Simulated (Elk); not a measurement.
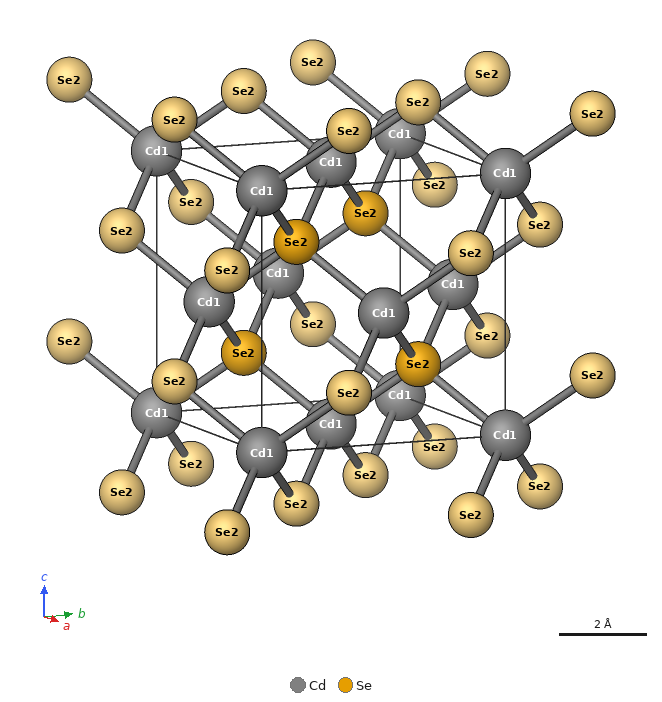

Fig. 1: The structure (ball-and-stick view of the cell 4 times as large as that of the calculation, set on its symmetry axes, seen slightly off an axis; neighbours outside the cell are drawn fainter; atoms are numbered from 1 in the order of the input).

# Run report: CdSe, single-point calculation

The run: single-point calculation of CdSe (2 atoms in the cell). Method and program: DFT, PBEsol, all-electron APW+lo, Dirac cores, scalar-relativistic bands; ground state, no spin polarisation (Elk 11.2.3 (patched build)).

The structure derives from a Materials Project entry.

**The input (elk.in)**
```
tasks
  0

xctype
  22

rgkmax
  7.5

gmaxvr
  14.0

lmaxapw
  9

lmaxo
  7

lmaxi
  2

nrmtscf
  1.5

lradstp
  4

nempty
  5

epspot
  1e-06

epsengy
  0.0001

maxscl
  150

swidth
  0.001

sppath
  './'

avec
  0.00000000000 5.80197169368 5.80197169368
  5.80197169368 0.00000000000 5.80197169368
  5.80197169368 5.80197169368 0.00000000000

atoms
  2
  'Cd.in'
  1
  0.000000000000 0.000000000000 0.000000000000   0.000 0.000 0.000
  'Se.in'
  1
  0.750000000000 0.750000000000 0.750000000000   0.000 0.000 0.000

ngridk
  6 6 6
```

Machine: 1 thread of Intel Xeon (Granite Rapids), 64 GiB of memory available, shared host.

Launch command:
```bash
OMP_NUM_THREADS=1 elk
```

**Standard output**
```
┌─────────────────────────────────┐
│ Elk code version 11.2.3 started │
└─────────────────────────────────┘

Info(readinput): the functional depends on the density's gradient
 twice the muffin-tin radial points are taken where nrmtscf is not given

┌──────────────────┐
│ Current task : 0 │
└──────────────────┘

Warning(gndstate): core states of species 1 leak from the muffin-tin :   0.7071498449E-03

Warning(gndstate): core states of species 2 leak from the muffin-tin :   0.1899694275E-03

┌──────────────────┐
│ Elk code stopped │
└──────────────────┘
```

**INFO.OUT (set-up, first and last loops)**
```
┌─────────────────────────┐
│ Elk code version 11.2.3 │
└─────────────────────────┘

All units are atomic (Hartree, Bohr, etc.)

┌─────────────────────────────────────────────────┐
│ Ground-state run starting from atomic densities │
└─────────────────────────────────────────────────┘

Lattice vectors :
   0.000000000       5.801971694       5.801971694
   5.801971694       0.000000000       5.801971694
   5.801971694       5.801971694       0.000000000

Reciprocal lattice vectors :
 -0.5414698346      0.5414698346      0.5414698346
  0.5414698346     -0.5414698346      0.5414698346
  0.5414698346      0.5414698346     -0.5414698346

Unit cell volume      :    390.6221020
Brillouin zone volume :   0.6350132576

Muffin-tin inner radius fraction :   0.1000000000E-01

Nuclei treated as point charges

Species : 1 (Cd)
 parameters loaded from : Cd.in
 name : cadmium
 nuclear charge    :   -48.00000000
 electronic charge :    48.00000000
 atomic mass :    204912.7176
 muffin-tin radius :    2.400000000
 number of radial points in muffin-tin :    897
 inner part over the whole radius :   0.9388623140E-02
 number on inner part of muffin-tin    :    641
 approximate nuclear radius :   0.8708852602E-04
 number of mesh points to nuclear radius :    336
 atomic positions (lattice), magnetic fields (Cartesian) :
  1 :   0.00000000  0.00000000  0.00000000    0.00000000  0.00000000  0.00000000

Species : 2 (Se)
 parameters loaded from : Se.in
 name : selenium
 nuclear charge    :   -34.00000000
 electronic charge :    34.00000000
 atomic mass :    143935.2749
 muffin-tin radius :    2.220000000
 number of radial points in muffin-tin :    749
 inner part over the whole radius :   0.9601060165E-02
 number on inner part of muffin-tin    :    533
 approximate nuclear radius :   0.7785908700E-04
 number of mesh points to nuclear radius :    272
 atomic positions (lattice), magnetic fields (Cartesian) :
  1 :   0.75000000  0.75000000  0.75000000    0.00000000  0.00000000  0.00000000

Total number of atoms per unit cell :    2
Total muffin-tin volume :    103.7355905
 ratio of muffin-tin to unit cell volume :   0.2655650819

Spin treatment :
 spin-unpolarised

Number of Bravais lattice symmetries :   48
Number of crystal symmetries         :   24
Crystal has no inversion symmetry
Complex Hermitian eigensolver will be used

k-point grid :      6     6     6
k-point offset :    0.000000000       0.000000000       0.000000000
k-point set is reduced with full crystal symmetry group
Total number of k-points :       22

Muffin-tin radius times maximum |G+k| :    7.500000000
 using average radius
Maximum |G+k| for APW functions       :    3.246753247
Maximum (1/2)|G+k|²                   :    5.270703323
Maximum |G| for potential and density :    14.00000000
Constant for pseudocharge density :    8
 order of it for each species :   15  15
 order of it for pair densities of each species (exact exchange by exxq0 0: 16) :   12  10
Radial integration step length :    4

G-vector grid sizes :     40    40    40
Number of G-vectors :    18149

Maximum angular momentum used for
 APW functions            :    9
 outer part of muffin-tin :    7
 inner part of muffin-tin :    2

Total nuclear charge    :   -82.00000000
Total core charge       :    48.00000000
Total valence charge    :    34.00000000
Total excess charge     :    0.000000000
Total electronic charge :    82.00000000

Effective Wigner radius, rₛ :    1.043801982

Number of empty states         :     10
Total number of valence states :     28
Total number of core states    :     48

Third-order local-orbitals added for an l without core states : T
Total number of local-orbitals :     37

Exchange-correlation functional :     22     0     0
 PBEsol, Phys. Rev. Lett. 100, 136406 (2008)
 gradient requirement :    1
 generalised gradient approximation (GGA)

Smearing type :    3
 Fermi-Dirac
Smearing width :   0.1000000000E-02
Effective electronic temperature (K) :    315.7750248

Mixing type :    3
 Broyden mixing, J. Phys. A: Math. Gen. 17, L317 (1984)

Kohn-Sham potential initialised from atomic data

┌──────────────────────────────┐
│ Self-consistent loop started │
└──────────────────────────────┘

┌─────────────────┐
│ Loop number : 1 │
└─────────────────┘

Energies :
 Fermi                       :     0.12277905811816E-01
 sum of occupied eigenvalues :     -4775.2948834132
 electron kinetic            :      8348.6075314172
 core electron kinetic       :      7955.8549644624
 Coulomb                     :     -16132.622891575
 Coulomb potential           :     -12807.489915441
 nuclear-nuclear             :     -796.33022863825
 electron-nuclear            :     -17880.034104686
 Hartree                     :      2543.7414417495
 Madelung                    :     -9728.8779338543
 xc potential                :     -316.41249938939
 exchange                    :     -233.61651990480
 correlation                 :     -4.8065668466239
 electron entropic           :    -0.34919017877725E-10
 total energy                :     -8022.4384469091

Charges :
 core                        :    48.00000000
 valence                     :    34.00000000
 interstitial                :    3.814512280
 muffin-tins (core leakage)
  species : 1 (Cd)
   atom 1                    :    46.04242637     (  0.7375188962E-03)
  species : 2 (Se)
   atom 1                    :    32.14306135     (  0.1914190777E-03)
 total in muffin-tins        :    78.18548772
 total calculated charge     :    81.99897318
 total charge                :    82.00000000
 error                       :   0.1026817313E-02

[... loops left out ...]

┌──────────────────┐
│ Loop number : 16 │
└──────────────────┘

Energies :
 Fermi                       :     0.10570023673918
 sum of occupied eigenvalues :     -4769.3135043329
 electron kinetic            :      8350.2731063564
 core electron kinetic       :      7955.8890940831
 Coulomb                     :     -16133.834751097
 Coulomb potential           :     -12806.277137604
 nuclear-nuclear             :     -796.33022863825
 electron-nuclear            :     -17883.635669835
 Hartree                     :      2546.1311473758
 Madelung                    :     -9730.6961822950
 xc potential                :     -313.30947308492
 exchange                    :     -233.68611578494
 correlation                 :     -4.8087014276081
 electron entropic           :    -0.14826604969557E-06
 total energy                :     -8022.0564621016

Charges :
 core                        :    48.00000000
 valence                     :    34.00000000
 interstitial                :    3.848897669
 muffin-tins (core leakage)
  species : 1 (Cd)
   atom 1                    :    46.19340491     (  0.7071498449E-03)
  species : 2 (Se)
   atom 1                    :    31.95769742     (  0.1899694275E-03)
 total in muffin-tins        :    78.15110233
 total calculated charge     :    81.99899706
 total charge                :    82.00000000
 error                       :   0.1002937364E-02

┌──────────────────────────────┐
│ Self-consistent loop stopped │
└──────────────────────────────┘

Warning : core states of species 1 leak from the muffin-tin :   0.7071498449E-03

Warning : core states of species 2 leak from the muffin-tin :   0.1899694275E-03

Wrote STATE.OUT
```

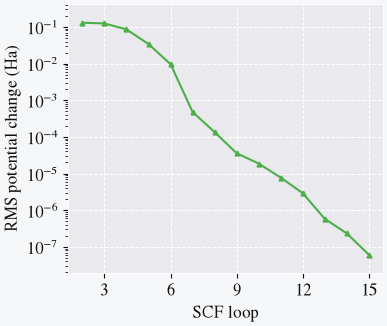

Fig. 2: Convergence of the self-consistent field: RMS potential change against the SCF loop. The residual falls at every step.

**Key numbers**

- outcome: converged
- space group (tolerance 0.01 Å): F-43m (216)
- total energy: −8022.056462 hartree
- Fermi energy: 0.105700 hartree
- gap on the k-point mesh: 0.41 eV
- wall time: 12 s
- peak memory: 0.08 GiB

The program warns: core states of species 1 leak from the muffin-tin; core states of species 2 leak from the muffin-tin.
